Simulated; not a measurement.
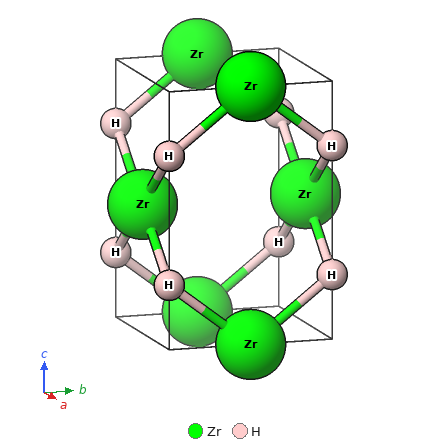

System: ZrH, space group P4_2/mmc (No. 131). The picture shows the cell.

Structure:
```yaml
crystal:
  lattice:
    - [3.24298, 0.00000, 0.00000]
    - [0.00000, 3.24298, 0.00000]
    - [0.00000, 0.00000, 4.98249]
  atoms:
    - { symbol: Zr, position: [0.00000, 0.50000, 0.00000] }
    - { symbol: Zr, position: [0.50000, 0.00000, 0.50000] }
    - { symbol: H, position: [0.00000, 0.00000, 0.75000] }
    - { symbol: H, position: [0.00000, 0.00000, 0.25000] }
```

Method: energy, stress and cell of a relaxed crystal along a series of strains, atoms and what the cell freedom names relaxed within the symmetry; plane waves with PAW datasets, Γ-centred k mesh; energies extrapolated to zero smearing. Level: r2SCAN, no spin polarisation.

wave cutoff 500 eV; k mesh 16×16×10; occupations Gaussian; smearing width 0.1 eV; strain kind biaxial in the ab plane; cell freedom length and tilt of c free.

What does the calculation give for the energy change and volume change against strain? The strain takes the values −3, −2, −1, 0, 1, 2, 3 %.

The energy rises on both sides of the starting structure, which is therefore the lowest of these points. The energy change is 12.68 meV/atom at strain −3 % and 9.44 meV/atom at 3 %; the lowest computed point is at strain 0 % (0.00 meV/atom), in a single well. The volume change rises from −3.26 % at strain −3 % to 2.64 % at 3 %. The solid is metallic at every point.

```
strain (%)  energy change (meV/atom)  volume change (%)
        -3                     12.68              -3.26
        -2                      5.30              -2.12
        -1                      1.20              -1.01
         0                      0.00               0.00
         1                      1.15               0.95
         2                      4.29               1.81
         3                      9.44               2.64
```

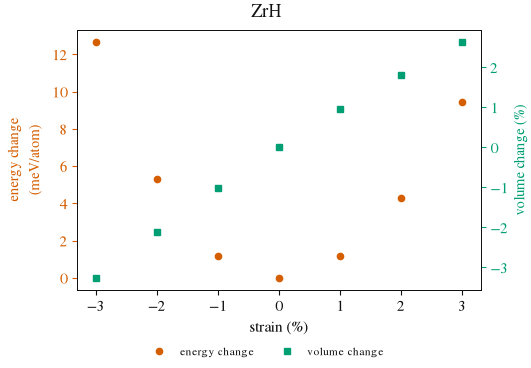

Wall time of the runs with 4 atoms in the input: r2SCAN single point, 33 s; r2SCAN cell relaxation (6 runs), 2 to 3.1 min each. They ran on one thread of Arm Neoverse V1. Launch command: `dft run input.yaml --threads 1 --pin off --max-ram 2560MiB --backend cpu --events-out ev --progress --plain --runs-dir out`. This isn't a like-for-like benchmark. The hosts were shared, so the times are rough. The program was a development build.
